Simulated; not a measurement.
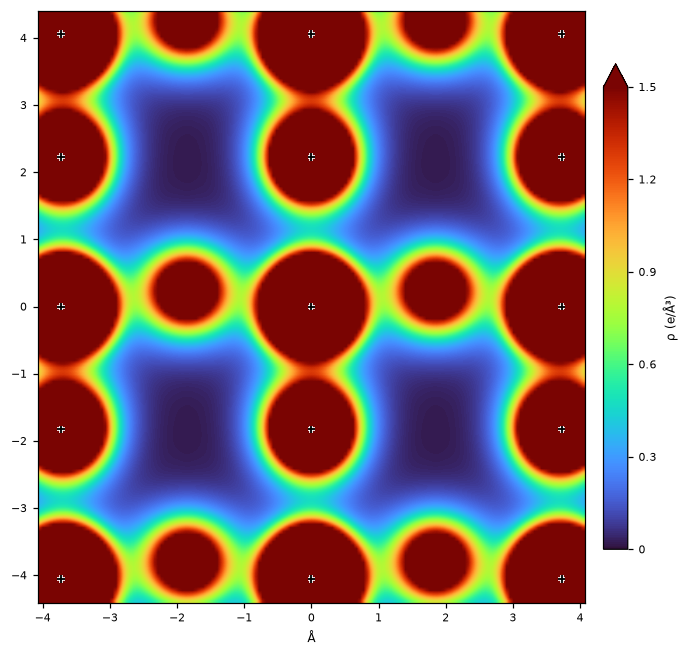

The valence charge density (pseudo) on a plane through atoms (crosses mark nuclei in the plane).

Computed with DFT PBEsol, scalar-relativistic, plane waves, PAW.

Candidates:
A. TaN (slab), a = 2.92 Å, b = 4.10 Å, c = 24.81 Å, α = 90.00°, β = 90.00°, γ = 110.90°. 
B. ZnO, a = 3.24 Å, b = 5.51 Å, c = 6.27 Å, α = 90.00°, β = 118.53°, γ = 90.00°. Space group P2₁/c; a structure from a database of computed crystals, not necessarily the ambient phase; changed on purpose from its base cell (strain +0.0450 x Voigt [0, 0, 0, 0, 1, 0], atoms carried along); not relaxed (largest force 0.4 eV/Å).
C. Nb$_{2}$O$_{5}$, a = 12.55 Å, b = 3.72 Å, c = 4.06 Å, α = 90.00°, β = 90.62°, γ = 90.00°. Space group C2/m; a structure from a database of computed crystals, not necessarily the ambient phase; changed on purpose from its base cell (strain -0.025 along x and y, +0.025 along z, atoms carried along); not relaxed (largest force 1.6 eV/Å); computed pressure about 5 GPa in this cell.

### Which system is this?

Candidate C: Nb$_{2}$O$_{5}$ on the (100) plane of the conventional cell, which holds Nb and O. Nb–O (1.83 Å): ρ is about 1.3 e/Å³ halfway.

Wall time of the runs: PBEsol single point (2 runs, 7 to 8 atoms), 18 to 26 s each on 2 threads; PBEsol relaxation (12 atoms), 14 min on one thread. They ran on Intel Xeon at 2.7 GHz. The times give a sense of scale, and aren't a controlled comparison. The hosts were shared, and the program was a development build.
